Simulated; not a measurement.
# Zn15SbSe32: geometry relaxation (part 3 of 3)

The same run, continued: Zn15SbSe32 (defect cell, 48 atoms in the cell); DFT PBE, scalar-relativistic, plane waves, PAW, spin-polarised; cutoff 420 eV, 1×1×1 k-mesh, Gaussian smearing of 0.05 eV, collinear spins. The structure derives from a Materials Project entry.

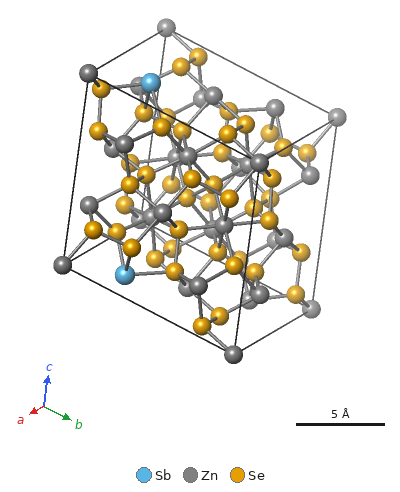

**Figure 1.** The geometry at step 7 of the log (ball-and-stick view of the cell of the calculation, seen slightly off an axis).

**The program's output, continued**
```
--- Forces (eV/Å), atoms counted from 1 ---
  atom   1  Sb     0.04582979     0.01198351    -0.03105645
  atom   2  Zn    -0.00289894    -0.00406115     0.00947155
  atom   3  Zn    -0.01321794     0.00496567    -0.01014064
  atom   4  Zn    -0.00167626     0.00457732     0.00711824
  atom   5  Zn     0.01244724    -0.02112397     0.03280791
  atom   6  Zn     0.01449272    -0.02098611    -0.01167211
  atom   7  Zn    -0.02108528     0.00827455     0.00857487
  atom   8  Zn    -0.01437684    -0.00026560    -0.02373833
  atom   9  Zn    -0.00376240     0.01322363     0.00810363
  atom  10  Zn    -0.02837603    -0.01942068    -0.01175836
  atom  11  Zn     0.03144809    -0.00428117     0.01669768
  atom  12  Zn     0.00631644    -0.01116945    -0.00937018
  atom  13  Zn     0.00427688     0.00070782    -0.00477051
  atom  14  Zn    -0.01897315     0.00629228     0.00947297
  atom  15  Zn     0.01413035     0.01104277    -0.02654034
  atom  16  Zn    -0.00702270    -0.00784851     0.01664524
  atom  17  Se    -0.01394085     0.00446759     0.00236936
  atom  18  Se    -0.00277695     0.00824809    -0.00259005
  atom  19  Se    -0.01389575    -0.00355670     0.00862559
  atom  20  Se     0.00993324     0.00470668     0.00851079
  atom  21  Se     0.00517155     0.01432291     0.00462205
  atom  22  Se     0.00352279     0.01583948    -0.00760527
  atom  23  Se     0.01635721     0.00148133    -0.01036585
  atom  24  Se     0.00127395    -0.00067590    -0.00760717
  atom  25  Se    -0.00979502    -0.01258161    -0.00263041
  atom  26  Se    -0.00846062    -0.02141672     0.01573365
  atom  27  Se     0.00526711    -0.01224848     0.00385809
  atom  28  Se     0.02184548     0.00432697     0.01132873
  atom  29  Se     0.00690891     0.02252615     0.04052883
  atom  30  Se     0.00094857     0.00565875    -0.00913978
  atom  31  Se    -0.02280117    -0.00422849    -0.00592402
  atom  32  Se    -0.00673675    -0.00637612    -0.00264715
  atom  33  Se     0.01109297    -0.01157201    -0.01119957
  atom  34  Se     0.01016353     0.00280625     0.00433089
  atom  35  Se     0.00132298     0.00629214    -0.01262505
  atom  36  Se    -0.00324516    -0.00762483     0.00435009
  atom  37  Se     0.01630606    -0.00511506     0.01191172
  atom  38  Se    -0.00396840     0.00412887    -0.00641565
  atom  39  Se    -0.03803719     0.00016438    -0.00922883
  atom  40  Se     0.00268214    -0.01022461    -0.00058093
  atom  41  Se    -0.00015347     0.01102592     0.00131051
  atom  42  Se    -0.01896384    -0.00240579    -0.01701360
  atom  43  Se     0.00804590     0.01069690     0.00001327
  atom  44  Se    -0.00253958     0.00488213    -0.01554364
  atom  45  Se     0.00811037     0.00441753     0.00710450
  atom  46  Se     0.01078552     0.01127018    -0.00472809
  atom  47  Se    -0.00085331    -0.00721043     0.01779435
  atom  48  Se    -0.01109976    -0.00393344     0.00360653
  max |Σ_I F_I| component: 2.24e-5 eV/Å
--- Relaxed structure (7 steps of the walk, 7 accepted, 0 SCFs on fresh bases) ---
  F+E_penalty+E_count = -231294.15650263 eV   max|allowed force component| = 4.583e-2 eV/Å
  atoms:
    - { symbol: Sb, position: [0.7475398941730201, 0.2468147277686196, 0.006629427197331755] }
    - { symbol: Zn, position: [0.2520780595846097, 0.7512830903272529, -0.007401548262292196] }
    - { symbol: Zn, position: [0.25010692109906135, 0.24808629907408433, 0.5013129680783478] }
    - { symbol: Zn, position: [0.750717368910753, 0.7532270710646947, 0.5020516787544858] }
    - { symbol: Zn, position: [0.758742632148266, 0.004425245738459482, 0.25904071888366365] }
    - { symbol: Zn, position: [0.2578007943932525, 0.502816128860549, 0.24702746322705083] }
    - { symbol: Zn, position: [0.24375180887744485, -0.01082668359197242, 0.7509638168811892] }
    - { symbol: Zn, position: [0.743607852651275, 0.5026482824480667, 0.743675378765321] }
    - { symbol: Zn, position: [0.5028129201579132, 0.2557165598423872, 0.2545683281535984] }
    - { symbol: Zn, position: [0.010284601550474975, 0.7591610432881084, 0.25043605951075154] }
    - { symbol: Zn, position: [0.004210969764063016, 0.2484672430477655, 0.7491793965425384] }
    - { symbol: Zn, position: [0.4818780148420583, 0.7392420419001361, 0.7460001981523333] }
    - { symbol: Zn, position: [0.008185287340195729, 0.0014848163623184672, 0.004398976124703116] }
    - { symbol: Zn, position: [0.4927668117227219, 0.498750042373582, -0.002900118869091411] }
    - { symbol: Zn, position: [0.49970985947791025, -0.0077839104263544645, 0.48818805352384703] }
    - { symbol: Zn, position: [-6.957620331036053e-5, 0.5065829910608913, 0.5104519643027503] }
    - { symbol: Se, position: [0.141203418863556, 0.2495089233602621, -0.0003326729938083889] }
    - { symbol: Se, position: [0.6414627654702058, 0.7539061489684179, 0.0020539342181839643] }
    - { symbol: Se, position: [0.6430670634987344, 0.24929774951239114, 0.5045146178247565] }
    - { symbol: Se, position: [0.13412447938086766, 0.7437488366102163, 0.48922208943369305] }
    - { symbol: Se, position: [0.2515091852592485, 0.0010151870732661786, 0.13821253268342276] }
    - { symbol: Se, position: [0.7501589504440808, 0.5175955098186592, 0.1503958355268376] }
    - { symbol: Se, position: [0.7494358684970635, -0.003270977611326574, 0.6396428063238946] }
    - { symbol: Se, position: [0.24386492782812222, 0.49182921121067436, 0.63682026165914] }
    - { symbol: Se, position: [0.0050173531239767755, 0.1427056686382263, 0.2528480390642029] }
    - { symbol: Se, position: [0.5008386176208067, 0.6412010956222843, 0.2506083736199576] }
    - { symbol: Se, position: [0.482356469797432, 0.12781771414768117, 0.7318900721151764] }
    - { symbol: Se, position: [-0.008254421598318566, 0.6386609623695981, 0.7472344459589237] }
    - { symbol: Se, position: [0.6221359342814947, 0.12234323203634126, 0.14118507379218956] }
    - { symbol: Se, position: [0.11353454187620238, 0.6120005253063241, 0.10424243260206595] }
    - { symbol: Se, position: [0.11080806608343635, 0.10881543869585425, 0.6119977226850235] }
    - { symbol: Se, position: [0.6029087547683251, 0.6085611402751308, 0.6104047867075499] }
    - { symbol: Se, position: [0.3591916256920385, 0.2482571612626271, -0.0006797800496990969] }
    - { symbol: Se, position: [0.858885751110698, 0.7496157020819448, 0.0006666243050661783] }
    - { symbol: Se, position: [0.8644545680371227, 0.25406753027825585, 0.5072308293082258] }
    - { symbol: Se, position: [0.3572020127609372, 0.7490967235972557, 0.4967506340273424] }
    - { symbol: Se, position: [0.25384067803300364, 0.00011854132393743222, 0.3569048057544089] }
    - { symbol: Se, position: [0.7521370933806207, 0.5104468066844868, 0.3664307133012337] }
    - { symbol: Se, position: [0.7460095791671456, -0.02067171068064702, 0.8508245069312494] }
    - { symbol: Se, position: [0.2521128020159593, 0.4993735484683522, 0.8599852625742224] }
    - { symbol: Se, position: [0.020677928871254907, 0.3712745879853991, 0.2699938549048462] }
    - { symbol: Se, position: [0.5026577310947793, 0.8593689482395069, 0.24740245137578276] }
    - { symbol: Se, position: [0.4987428954213145, 0.3570942513942706, 0.7491083007701842] }
    - { symbol: Se, position: [-0.0008636784462523403, 0.8600178417347191, 0.74955401398626] }
    - { symbol: Se, position: [0.3915449938968593, 0.3882035775994458, 0.38940304538758613] }
    - { symbol: Se, position: [0.8943350972966169, 0.8946320458752972, 0.3907933436462607] }
    - { symbol: Se, position: [0.8967499782118005, 0.3982501052209709, 0.8814263225497266] }
    - { symbol: Se, position: [0.3722625917711581, 0.8725371060615887, 0.8724003958395662] }
--- Löwdin populations: 48 sites ---
  site symbol       q [e]    m [muB]
     0     Sb     14.4209    -0.0004
     1     Zn     10.7651    -0.0011
     2     Zn     10.7802     0.0039
     3     Zn     10.7814     0.0058
     4     Zn     10.7634    -0.0001
     5     Zn     10.7748     0.0021
     6     Zn     10.7656    -0.0001
     7     Zn     10.7751     0.0039
     8     Zn     10.7679     0.0007
     9     Zn     10.7781     0.0076
    10     Zn     10.7778     0.0048
    11     Zn     10.7626     0.0002
    12     Zn     10.7744    -0.0000
    13     Zn     10.7727    -0.0003
    14     Zn     10.7692    -0.0002
    15     Zn     10.7695    -0.0006
    16     Se     16.4861     0.0046
    17     Se     16.4843     0.0016
    18     Se     16.4877     0.0052
    19     Se     16.4746     0.0081
    20     Se     16.4865     0.0027
    21     Se     16.3254     0.0028
    22     Se     16.4825     0.0073
    23     Se     16.4792     0.0101
    24     Se     16.4834     0.0041
    25     Se     16.4964     0.0083
    26     Se     16.3336     0.0033
    27     Se     16.4775     0.0063
    28     Se     16.5231     0.3802
    29     Se     16.4888     0.0025
    30     Se     16.4875     0.0038
    31     Se     16.4875     0.0030
    32     Se     16.4862    -0.0002
    33     Se     16.4871     0.0041
    34     Se     16.4717     0.0100
    35     Se     16.4854     0.0039
    36     Se     16.4904     0.0077
    37     Se     16.4677     0.0047
    38     Se     16.3262     0.0033
    39     Se     16.4924     0.0039
    40     Se     16.3167     0.0084
    41     Se     16.4869     0.0023
    42     Se     16.4837     0.0055
    43     Se     16.4944     0.0046
    44     Se     16.4908     0.0025
    45     Se     16.4903     0.0035
    46     Se     16.3598     0.0013
    47     Se     16.7138     0.4279
  spilling = 0.005620 (of n_electrons = 707.000000)
settings of this run that can trade accuracy for cost: output.eigenvalues: false. Do not mix this run's numbers with those of runs without the same settings; the input reference describes each key
```

**Trajectory as extended XYZ (Å, eV, eV/Å), 2 of the 7 frames kept, from step=1 to step=7**
```
48
Lattice="-6.3741 6.3741 6.3741 6.3741 -6.3741 6.3741 6.3741 6.3741 -6.3741" Properties=species:S:1:pos:R:3:forces:R:3 step=1 energy=-231292.89068
Sb   -3.2021    3.1805    6.3779   -0.0825   0.2999  -0.1736
Zn    3.1871   -3.1871    6.3741   -0.0392  -0.0303   0.1087
Zn    3.1871    3.1871    0.0000    0.0222  -0.0210  -0.0038
Zn    3.1871    3.1871    6.3741    0.0362  -0.0099   0.0141
Zn   -3.1871    6.3741    3.1871   -0.0306   0.1202  -0.0695
Zn    3.1871    0.0000    3.1871   -0.0815   0.0868   0.1364
Zn    3.1871    6.3741   -3.1871    0.0441   0.0260  -0.1834
Zn    3.1871    6.3741    3.1871    0.0424  -0.1853   0.1172
Zn    0.0000    3.1871    3.1871    0.0134  -0.0213  -0.0297
Zn    6.3741   -3.1871    3.1871    0.0573   0.0363   0.1261
Zn    6.3741    3.1871   -3.1871   -0.1143   0.0248   0.0325
Zn    6.3741    3.1871    3.1871    0.0460  -0.0681  -0.1968
Zn    0.0000    0.0000    0.0000   -0.0597   0.0693   0.0330
Zn    0.0000    0.0000    6.3741    0.0619  -0.0831  -0.0304
Zn    0.0000    6.3741    0.0000   -0.1618  -0.0122   0.0492
Zn    6.3741    0.0000    0.0000    0.1286   0.0519  -0.0373
Se    0.6917   -0.6917    2.4953    0.2358  -0.2381  -0.2057
Se    0.6917   -0.6917    8.8695    0.1296  -0.1018  -0.2309
Se    0.6917    5.6824    2.4953    0.1153  -0.1439  -0.1458
Se    7.0659   -0.6917    2.4953    0.0766  -0.1518  -0.1439
Se   -0.6917    2.4953    0.6917   -0.1009  -0.1620   0.1080
Se   -0.7125    2.5647    7.0451    1.0578  -0.9232   0.8883
Se   -0.6917    8.8695    0.6917   -0.4335  -0.4954   0.5099
Se    5.6824    2.4953    0.6917   -0.0413  -0.1332   0.0778
Se    2.4953    0.6917   -0.6917   -0.4170   0.3809  -0.3558
Se    2.4953    0.6917    5.6824   -0.1583   0.1225  -0.2028
Se    2.5317    7.0640   -0.6847   -0.8611  -1.0333  -0.7032
Se    8.8695    0.6917   -0.6917   -0.1504   0.0431  -0.1798
Se   -2.5132    3.9426    3.8930    0.8916   0.7299  -0.4863
Se    3.8788   -2.4953    3.8788    0.3040   0.3160   0.3493
Se    3.8788    3.8788   -2.4953    0.1284   0.0845   0.0621
Se    3.8788    3.8788    3.8788    0.1216   0.1020   0.0142
Se   -0.6917    0.6917    3.8788   -0.2428   0.2457   0.2195
Se   -0.6917    0.6917   10.2529   -0.1166   0.1379   0.1559
Se   -0.6917    7.0659    3.8788   -0.1207   0.1748   0.1680
Se    5.6824    0.6917    3.8788   -0.1065   0.0804   0.1384
Se    0.6917    3.8788   -0.6917    0.0219   0.1436  -0.0970
Se    0.6917    3.8788    5.6824    0.4458   0.4938  -0.4666
Se    0.6874   10.2199   -0.7205   -0.8239   0.8417  -0.7577
Se    7.0659    3.8788   -0.6917    0.0653   0.1550  -0.0769
Se    3.8254   -0.6691    0.6957    0.8668   0.8069   0.6195
Se    3.8788   -0.6917    7.0659    0.1546  -0.0716   0.1686
Se    3.8788    5.6824    0.6917    0.3964  -0.2887   0.3807
Se   10.2529   -0.6917    0.6917    0.1358  -0.1115   0.1818
Se    2.4953    2.4953    2.4953   -0.1704  -0.0501  -0.0655
Se    2.4953    2.4953    8.8695   -0.1210  -0.1153  -0.0096
Se    2.5196    8.8409    2.5350   -0.6397  -0.5813   0.7293
Se    8.8695    2.4953    2.4953   -0.5255  -0.5414  -0.5369
48
Lattice="-6.3741 6.3741 6.3741 6.3741 -6.3741 6.3741 6.3741 6.3741 -6.3741" Properties=species:S:1:pos:R:3:forces:R:3 step=7 energy=-231294.15650
Sb   -3.1494    3.2339    6.2959    0.0458   0.0120  -0.0311
Zn    3.1348   -3.2292    6.4427   -0.0029  -0.0041   0.0095
Zn    3.1826    3.2083   -0.0199   -0.0132   0.0050  -0.0101
Zn    3.2161    3.1841    6.3862   -0.0017   0.0046   0.0071
Zn   -3.1570    6.4593    3.2134    0.0124  -0.0211   0.0328
Zn    3.1363    0.0128    3.2737    0.0145  -0.0210  -0.0117
Zn    3.1640    6.4095   -3.3020   -0.0211   0.0083   0.0086
Zn    3.2044    6.2762    3.2035   -0.0144  -0.0003  -0.0237
Zn    0.0476    3.1977    3.2123   -0.0038   0.0132   0.0081
Zn    6.3697   -3.1771    3.3082   -0.0284  -0.0194  -0.0118
Zn    6.3323    3.2184   -3.1648    0.0314  -0.0043   0.0167
Zn    6.3956    3.1146    3.0285    0.0063  -0.0112  -0.0094
Zn   -0.0147    0.0707    0.0336    0.0043   0.0007  -0.0048
Zn    0.0197   -0.0566    6.3385   -0.0190   0.0063   0.0095
Zn   -0.1231    6.3466    0.0238    0.0141   0.0110  -0.0265
Zn    6.4832    0.0242   -0.0251   -0.0070  -0.0078   0.0166
Se    0.6882   -0.6925    2.4926   -0.0139   0.0045   0.0024
Se    0.7298   -0.7036    8.8812   -0.0028   0.0082  -0.0026
Se    0.7059    5.7258    2.4722   -0.0139  -0.0036   0.0086
Se    7.0042   -0.7675    2.4773    0.0099   0.0047   0.0085
Se   -0.7157    2.4777    0.7286    0.0052   0.0143   0.0046
Se   -0.5237    2.4410    7.1222    0.0035   0.0158  -0.0076
Se   -0.7207    8.8750    0.6790    0.0164   0.0015  -0.0104
Se    5.6397    2.4786    0.6302    0.0013  -0.0007  -0.0076
Se    2.4893    0.7340   -0.6701   -0.0098  -0.0126  -0.0026
Se    2.4921    0.7027    5.6821   -0.0085  -0.0214   0.0157
Se    2.4053    6.9250   -0.7758    0.0053  -0.0122   0.0039
Se    8.8865    0.6394   -0.7447    0.0218   0.0043   0.0113
Se   -2.2858    4.0857    3.8455    0.0069   0.0225   0.0405
Se    3.8417   -2.5128    3.9602    0.0009   0.0057  -0.0091
Se    3.8883    3.9137   -2.5010   -0.0228  -0.0042  -0.0059
Se    3.9268    3.8548    3.8313   -0.0067  -0.0064  -0.0026
Se   -0.7114    0.7028    3.8763    0.0111  -0.0116  -0.0112
Se   -0.6923    0.7008   10.2485    0.0102   0.0028   0.0043
Se   -0.6575    7.1238    3.8964    0.0013   0.0063  -0.0126
Se    5.6643    0.6684    3.8853   -0.0032  -0.0076   0.0043
Se    0.6577    3.8922   -0.6562    0.0163  -0.0051   0.0119
Se    0.7951    3.8762    5.7122   -0.0040   0.0041  -0.0064
Se    0.5363   10.3102   -0.7999   -0.0380   0.0002  -0.0092
Se    7.0577    3.9056   -0.6916    0.0027  -0.0102  -0.0006
Se    3.9557   -0.5138    0.7774   -0.0002   0.0110   0.0013
Se    3.8507   -0.6967    7.1048   -0.0190  -0.0024  -0.0170
Se    3.8720    5.6778    0.6803    0.0080   0.0107   0.0000
Se   10.2651   -0.7096    0.6986   -0.0025   0.0049  -0.0155
Se    2.4608    2.5034    2.4881    0.0081   0.0044   0.0071
Se    2.4929    2.4891    8.9121    0.0108   0.0113  -0.0047
Se    2.4408    8.7958    2.6362   -0.0009  -0.0072   0.0178
Se    8.7496    2.3720    2.3737   -0.0111  -0.0039   0.0036
```

**Summary**

| quantity | value |
| --- | --- |
| outcome | converged |
| electrons treated | 707 |
| free energy | −231294.1565 eV |
| Fermi energy | 9.555 eV |
| net moment of the cell | 1.00 μB |
| integrated absolute moment | 1.13 μB |
| final volume | 1035.91 Å³ |
| largest force (length of the vector) at the end | 0.057 eV/Å |
| hardware | 8 threads of Arm Neoverse V1, 24 GiB of memory available, shared host |
| wall time | 87 s (CPU time 11 min) |
| peak memory | 2.6 GiB |

The k-point mesh may be coarse for a cell of this size, so the results may not be converged.
